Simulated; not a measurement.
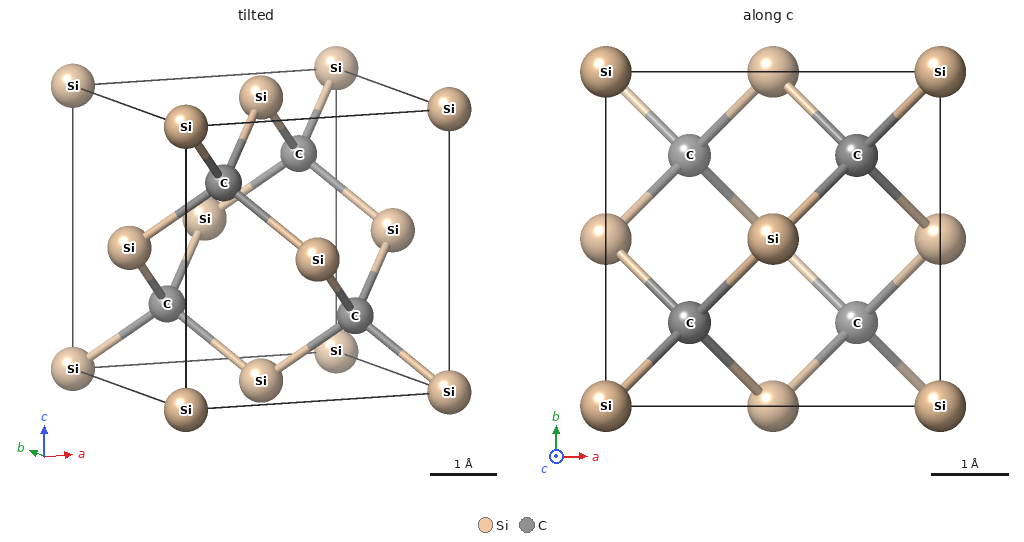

Drawn in the ball-and-stick manner and seen slightly off an axis and along the c axis. One conventional unit cell is framed, with atoms on its boundary repeated.

Edges and angles: a = 4.38 Å, b = 4.38 Å, c = 4.38 Å, α = 90.00°, β = 90.00°, γ = 90.00°.

Bonds shown: C–Si up to 2.17 Å (cut-off distances).

Question: What ratio of elements does the structure have?

Answer: SiC. The cell holds 4 Si, 4 C, counting shared atoms by their share.

Question: Space group?

Answer: F-43m (No. 216), with Si on 4a and C on 4d.

Question: How many neighbours does C have, and of what kind?

Answer: Each C has four Si in a tetrahedral arrangement at about 1.9 Å.

Question: Describe the connectivity.

Answer: The bonds build a three-dimensional framework.

The structure comes from a structure as deposited in the Crystallography Open Database. Earlier steps of the study may have refined or changed the cell and positions. A calculation with the program used it as input.

Cost: the PBE phonon run behind this took 50 s of wall time on 2 threads of Intel Xeon at 2.5 GHz (Skylake/Cascade Lake), with a peak memory of 0.52 GiB. The host was shared with other jobs. The program was a development build.
